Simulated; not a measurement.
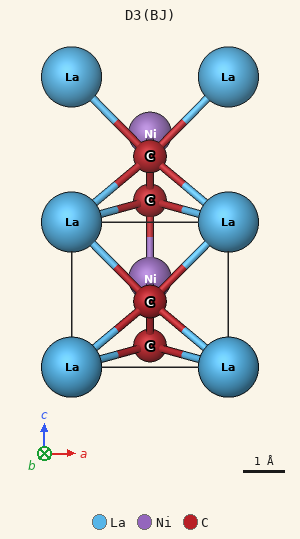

A crystal of LaNiC2 (set up in Amm2), relaxed (cell and atoms) with several dispersion corrections. The picture shows the result with D3(BJ). The picture is a ball-and-stick view of the cell of the calculation, repeated 1 × 1 × 2 with one cell outlined, seen along the b axis.

Computed with an electronic-structure code: PBEsol, built-in PAW. Set-up: plane-wave cutoff 420 eV; k-point mesh 7 × 7 × 7; occupations fermi-dirac; smearing width 0.05 eV; collinear spin; cell and atoms relaxed; force threshold 0.01 eV/Å.

| dispersion correction | volume (Å³/atom) | a (Å) | b (Å) |
| --- | --- | --- | --- |
| D3(BJ) | 13.125 | 3.891 | 3.748 |
| D3(BJ)-ATM | ? | ? | ? |
| D4 | 13.277 | 3.912 | 3.760 |
| none | 13.478 | 3.946 | 3.772 |

**One row is withheld. What does the calculation give there?**

With D3(BJ)-ATM the volume falls between D3(BJ) (13.125) and D4 (13.277). The calculation gives 13.176 Å³/atom (a = 3.899 Å, b = 3.752 Å). In order of volume: D3(BJ) < D3(BJ)-ATM < D4 < none; the spread is 2.7 %.

Whether another phase lies lower wasn't checked.

Limits of the set-up: only the magnetic order of this start and cell was tried (total moment 0.0 μB per cell).

Time and hardware: 4 timed runs behind this (inputs of 4 atoms) needed 2.6 to 2.7 min of wall time each, on 2 threads of Arm Neoverse V1. For example: PBEsol cell relaxation, 2.6 min; PBEsol+D3(BJ) cell relaxation, 2.7 min; PBEsol+D4 cell relaxation, 2.7 min. The times give a sense of scale, and aren't a controlled comparison. The hosts were shared with other jobs. The program was a development build.
